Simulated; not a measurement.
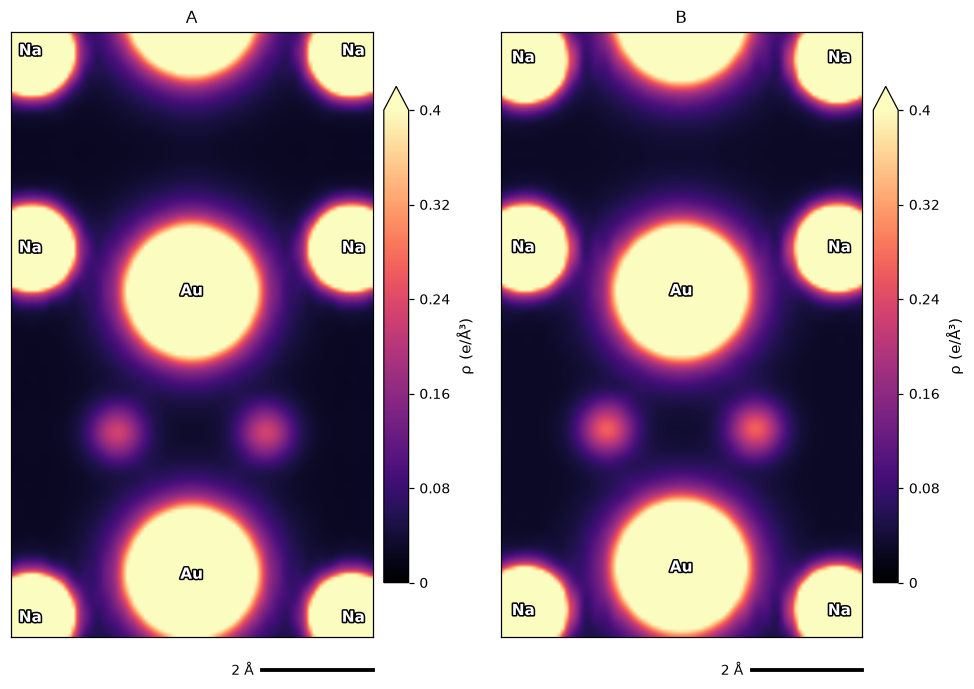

Na2Au. The valence electron density of two cells that differ in size and shape, on the (110) plane of each (indices in the axes of the calculation cell), at one length scale and on one colour scale; one has 23.4 and the other 24.9 Å³ an atom.

Space group I4/mcm.

These are results of an electronic-structure code, DFT r2SCAN, scalar-relativistic, plane waves, PAW, not measurements.

In a PAW calculation such maps are meaningful between the atoms, not at the nuclei.

The larger cell:

```
CELL_PARAMETERS angstrom
-3.63848 3.63848 2.81803
3.63848 -3.63848 2.81803
3.63848 3.63848 -2.81803
ATOMIC_POSITIONS crystal
Na 0.67386 0.17386 0.84772
Na 0.17386 0.32614 0.50000
Na 0.32614 0.82614 0.15228
Na 0.82614 0.67386 0.50000
Au 0.25000 0.25000 0.00000
Au 0.75000 0.75000 0.00000
```

The smaller cell: a = 5.741 Å, b = 5.741 Å, c = 5.741 Å, α = 103.57°, β = 103.57°, γ = 122.06°.

Which is the denser cell? Describe the effect of the change.

Answer. Panel B is the smaller cell, by 6 % in volume. From the larger cell to the smaller, Na–Au goes from 3.04 to 2.98 Å, and the density at its midpoint from 0.14 to 0.15 e/Å³; the pressure goes from 0.0 to 1.9 GPa.

Wall-clock times with 6 atoms in the input: r2SCAN fixed-volume relaxation, 33 s; r2SCAN single point, 57 s. They ran on 2 threads of Intel Xeon 6975P-C (Granite Rapids). Each time covers all that its run computed. The hosts were shared, and the program was a development build.
